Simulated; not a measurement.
**ScIn$_{3}$: band-structure calculation (part 2 of 2)**

ScIn$_{3}$ (Pm-3m, 4 atoms in the cell); DFT, PBEsol, PAW with the program's default frozen-core files, scalar-relativistic, no spin polarisation; cutoff 420 eV, 8×8×8 k-mesh, Fermi–Dirac smearing of 0.08 eV. The structure derives from an entry of the Crystallography Open Database. It belongs to a series of runs on one base structure; here: PAW files in place of LAPW.

Geometry of the input (Å; fractional positions):
```
4.4600  0.0000  0.0000
0.0000  4.4600  0.0000
0.0000  0.0000  4.4600
Sc 0.0000  0.0000  0.0000
In 0.0000  0.5000  0.5000
In 0.5000  0.0000  0.5000
In 0.5000  0.5000  0.0000
```

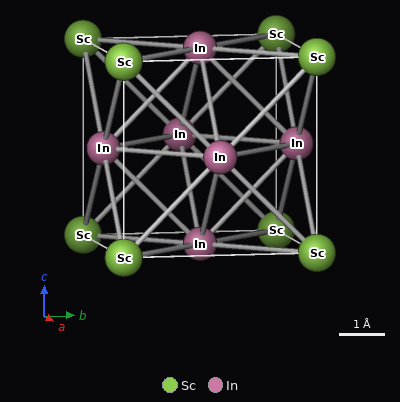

Fig. 1: The structure as given in the input (ball-and-stick view of the cell of the calculation, seen slightly off an axis). An atom can appear more than once, as a periodic image.

## File dos.tsv, continued
```
-6.600000	7.954824e-1	4.010879e1
-6.400000	8.767191e-1	4.027632e1
-6.200000	1.130228e0	4.047082e1
-6.000000	1.422180e0	4.072985e1
-5.800000	1.434088e0	4.102373e1
-5.600000	1.279827e0	4.129361e1
-5.400000	1.249968e0	4.154267e1
-5.200000	1.367274e0	4.180443e1
-5.000000	1.431917e0	4.208276e1
-4.800000	1.266730e0	4.237091e1
-4.600000	9.891355e-1	4.257769e1
-4.400000	1.208135e0	4.279602e1
-4.200000	9.456498e-1	4.302442e1
-4.000000	7.786023e-1	4.319221e1
-3.800000	7.974552e-1	4.335185e1
-3.600000	9.368949e-1	4.351006e1
-3.400000	1.342193e0	4.374114e1
-3.200000	1.538599e0	4.402803e1
-3.000000	1.469093e0	4.435099e1
-2.800000	1.281919e0	4.461218e1
-2.600000	1.622018e0	4.488871e1
-2.400000	1.731304e0	4.523839e1
-2.200000	1.922661e0	4.559630e1
-2.000000	1.986543e0	4.598822e1
-1.800000	2.375502e0	4.642674e1
-1.600000	2.291129e0	4.689923e1
-1.400000	2.350621e0	4.736177e1
-1.200000	2.655564e0	4.784886e1
-1.000000	2.100586e0	4.837142e1
-0.800000	1.464354e0	4.869795e1
-0.600000	1.441402e0	4.898325e1
-0.400000	1.714856e0	4.928515e1
-0.200000	2.336283e0	4.968578e1
0.000000	1.987584e0	5.018487e1
0.200000	7.713000e-1	5.043202e1
0.400000	1.154301e0	5.058196e1
0.600000	3.056341e0	5.093954e1
0.800000	3.581969e0	5.171704e1
1.000000	2.531556e0	5.231582e1
1.200000	2.901164e0	5.279512e1
1.400000	3.831308e0	5.354724e1
1.600000	7.829504e0	5.462197e1
1.800000	5.224220e0	5.602844e1
2.000000	3.628830e0	5.686344e1
2.200000	3.387802e0	5.756657e1
2.400000	3.769265e0	5.828071e1
2.600000	3.712903e0	5.903618e1
2.800000	2.564395e0	5.974663e1
3.000000	3.740844e-1	5.999804e1
3.200000	0.000000e0	6.000000e1
3.400000	0.000000e0	6.000000e1
3.600000	0.000000e0	6.000000e1
3.800000	0.000000e0	6.000000e1
4.000000	0.000000e0	6.000000e1
4.200000	0.000000e0	6.000000e1
4.400000	0.000000e0	6.000000e1
4.600000	0.000000e0	6.000000e1
4.800000	0.000000e0	6.000000e1
5.000000	0.000000e0	6.000000e1
5.200000	0.000000e0	6.000000e1
5.400000	0.000000e0	6.000000e1
5.600000	0.000000e0	6.000000e1
5.800000	0.000000e0	6.000000e1
6.000000	0.000000e0	6.000000e1
6.200000	0.000000e0	6.000000e1
6.400000	0.000000e0	6.000000e1
6.600000	0.000000e0	6.000000e1
6.800000	0.000000e0	6.000000e1
7.000000	0.000000e0	6.000000e1
7.200000	0.000000e0	6.000000e1
7.400000	0.000000e0	6.000000e1
7.600000	0.000000e0	6.000000e1
7.800000	0.000000e0	6.000000e1
8.000000	0.000000e0	6.000000e1
```

## File populations.tsv
```
# site	symbol	l	j	q
# orbitals = lowdin
# n_electrons = 50.000000
# spilling = 0.001494
0	Sc	0_3S	-	1.939496
0	Sc	0_4S	-	0.342383
0	Sc	1_3P	-	5.984462
0	Sc	2_3D	-	2.081991
1	In	0_5S	-	1.127685
1	In	1_5P	-	2.088110
1	In	2_4D	-	9.976521
2	In	0_5S	-	1.127685
2	In	1_5P	-	2.088110
2	In	2_4D	-	9.976521
3	In	0_5S	-	1.127685
3	In	1_5P	-	2.088110
3	In	2_4D	-	9.976521
```

## File rho_z.tsv
```
# z_ang	rho[e/angstrom^3]
# format = dft-planar-average/11
# lattice	4.460000000	0.000000000	0.000000000
# lattice	0.000000000	4.460000000	0.000000000
# lattice	0.000000000	0.000000000	4.460000000
# sites	4
# site	21	0.000000000	0.000000000	0.000000000
# site	49	0.000000000	2.230000000	2.230000000
# site	49	2.230000000	0.000000000	2.230000000
# site	49	2.230000000	2.230000000	0.000000000
0.000000	1.082236e0
0.148667	1.015386e0
0.297333	8.376072e-1
0.446000	6.099801e-1
0.594667	4.053854e-1
0.743333	2.694170e-1
0.892000	2.024942e-1
1.040667	1.808065e-1
1.189333	1.869652e-1
1.338000	2.198459e-1
1.486667	2.945230e-1
1.635333	4.344784e-1
1.784000	6.467206e-1
1.932667	8.982619e-1
2.081333	1.112132e0
2.230000	1.197541e0
2.378667	1.112132e0
2.527333	8.982619e-1
2.676000	6.467206e-1
2.824667	4.344784e-1
2.973333	2.945230e-1
3.122000	2.198459e-1
3.270667	1.869652e-1
3.419333	1.808065e-1
3.568000	2.024942e-1
3.716667	2.694170e-1
3.865333	4.053854e-1
4.014000	6.099801e-1
4.162667	8.376072e-1
4.311333	1.015386e0
```

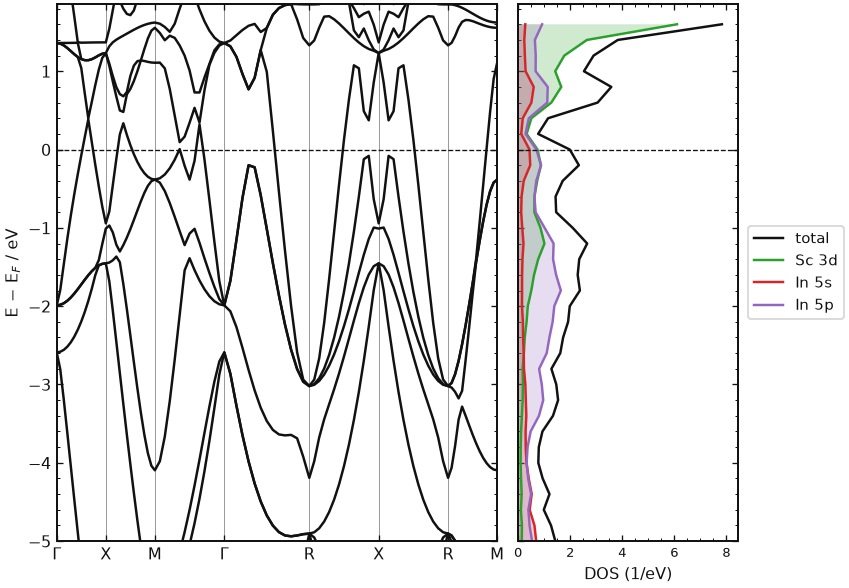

Fig. 2: Band structure along Γ–X–M–Γ–R–X–R–M and density of states (projected on Löwdin-orthogonalised atomic shells), with energies from the Fermi level. Bands cross the Fermi level: a metal at this level of theory.

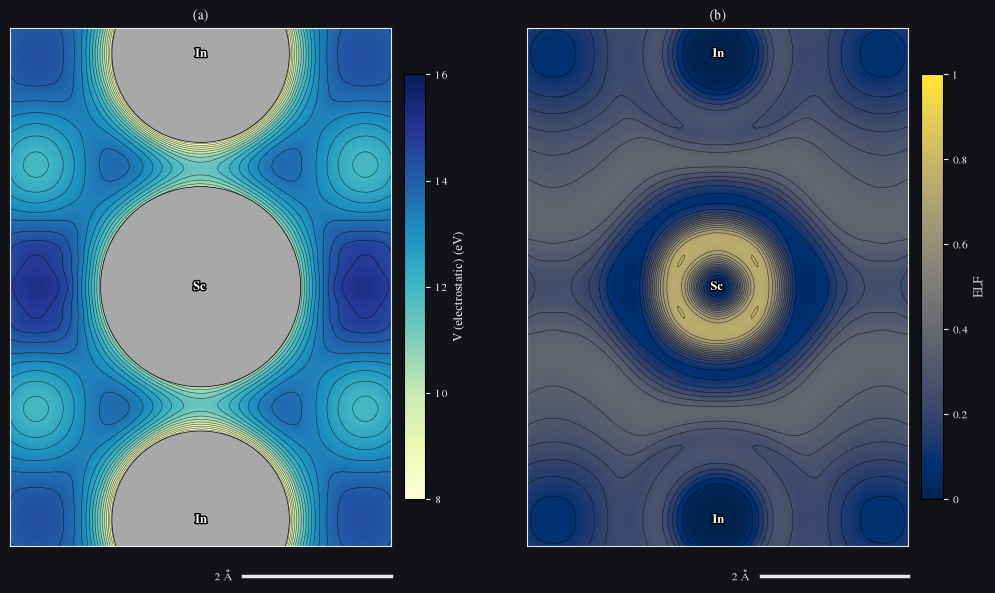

Fig. 3: (a) electrostatic potential (local pseudopotential plus Hartree) felt by an electron; (b) electron localisation function on the (101) plane of the conventional cell. Grey discs, where drawn, cover atomic cores. Sc–In (3.15 Å): the ELF is about 0.30 at the midpoint; no shared electron pair. The strong features right at Sc lie inside the PAW spheres (semicore, d or f shells) and say nothing about bonding. Outside the cores the potential energy rises away from the atoms and is highest about 2.2 Å from the nearest atoms; outside the discs it spans about 7 eV, and its zero is arbitrary. In a PAW calculation such maps are meaningful between the atoms, not at the nuclei.

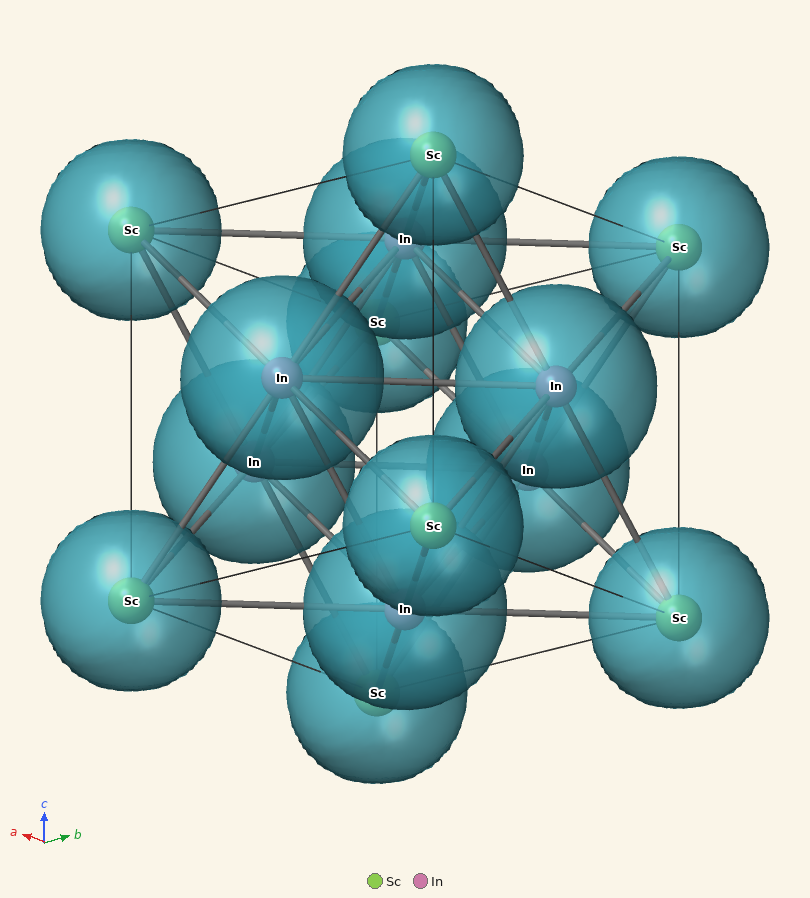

Fig. 4: Isosurface of the valence electron density at 0.3 e/Å³ (cyan), seen at an oblique angle. Sticks mark near contacts. The outline is the cell set on symmetry axes. At this value the density breaks into separate islands; it holds about 80 % of the electrons treated as valence (semicore included). It is pinched off along the Sc–In (3.15 Å) and In–In (3.15 Å) contacts. On the grid the lowest density along these lines, outside the cores, is 0.14 e/Å³ (Sc–In, 3.15 Å) and 0.18 e/Å³ (In–In, 3.15 Å).

Time and hardware: the run behind this (4 atoms in its input) took 27 s of wall time on one thread of Arm Neoverse V1, with a peak memory of 0.45 GiB. The command was `dft run input.yaml --threads 1 --pin off --max-ram 4096MiB --backend cpu --events-out ev --progress --plain --runs-dir out`. The host was shared, and the program was a development build.
